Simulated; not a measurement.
System: InSe, space group P6_3/mmc (No. 194).

Structure:
```yaml
crystal:
  lattice:
    - [4.00585, 0.00000, 0.00000]
    - [-2.00293, 3.46917, 0.00000]
    - [0.00000, 0.00000, 17.00217]
  atoms:
    - { symbol: In, position: [0.33333, 0.66667, 0.16835] }
    - { symbol: In, position: [0.66667, 0.33333, 0.66835] }
    - { symbol: In, position: [0.33333, 0.66667, 0.33165] }
    - { symbol: In, position: [0.66667, 0.33333, 0.83165] }
    - { symbol: Se, position: [0.33333, 0.66667, 0.59313] }
    - { symbol: Se, position: [0.66667, 0.33333, 0.09313] }
    - { symbol: Se, position: [0.33333, 0.66667, 0.90687] }
    - { symbol: Se, position: [0.66667, 0.33333, 0.40687] }
```

Displacement pattern for amplitude 1 (x, y, z for each atom, in the order of the cell):
```tsv
atom	x	y	z
In1	0.00	0.00	0.00
In2	-0.46	-0.46	0.00
In3	0.00	0.00	0.00
In4	0.46	0.46	0.00
Se5	0.71	0.71	0.00
Se6	0.00	0.00	0.00
Se7	-0.71	-0.71	0.00
Se8	0.00	0.00	0.00
```

Computed with an electronic-structure code: a normal mode of the cell frozen into a crystal at growing amplitude, by plane-wave density functional theory with PAW datasets, free energies less that of the undisturbed cell; scalar-relativistic. Level: PBEsol, no spin polarisation.

wave cutoff 420 eV; k mesh 12×12×2; occupations Gaussian; smearing width 0.05 eV; k shift (0, 0, 0) (mesh steps); start relaxed.

What does the calculation give for the energy change and force along the mode against mode amplitude? The mode amplitude takes the values −0.20, −0.10, 0.00, 0.15 Å.

The energy rises on both sides of the starting structure, which is therefore the lowest of these points. The energy change is 556.5 meV/cell at mode amplitude −0.20 Å and 308.2 meV/cell at 0.15 Å; the lowest computed point is at mode amplitude 0.00 Å (0.0 meV/cell), and no other minimum shows. The force along the mode falls from 5.76 eV/Å at mode amplitude −0.20 Å to −4.19 eV/Å at 0.15 Å, and changes sign near 0.00 Å.

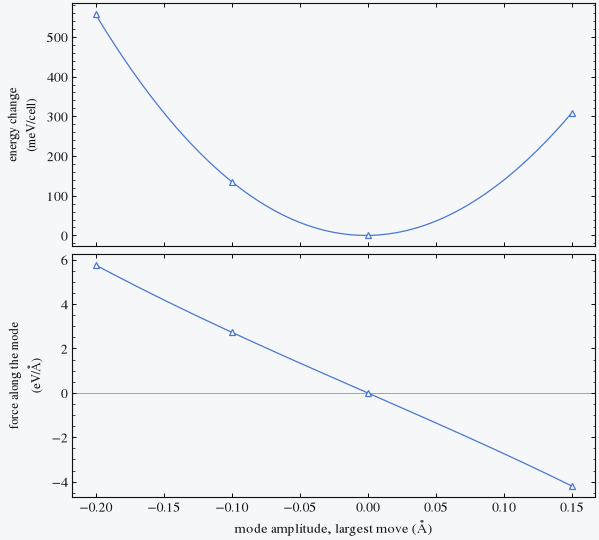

Timing: 4 of the runs behind this (PBEsol single point; inputs of 8 atoms) needed 12 s to 2.2 min of wall time each, on 2 threads of Intel Xeon Platinum 8375C (Ice Lake) or Intel Xeon Platinum 8488C (Sapphire Rapids). Launch command: `dft run input.yaml --threads 2 --pin off --max-ram 5120MiB --backend cpu --events-out ev --progress --plain --runs-dir out`. The hosts were shared, so the times are rough. The program was a development build.
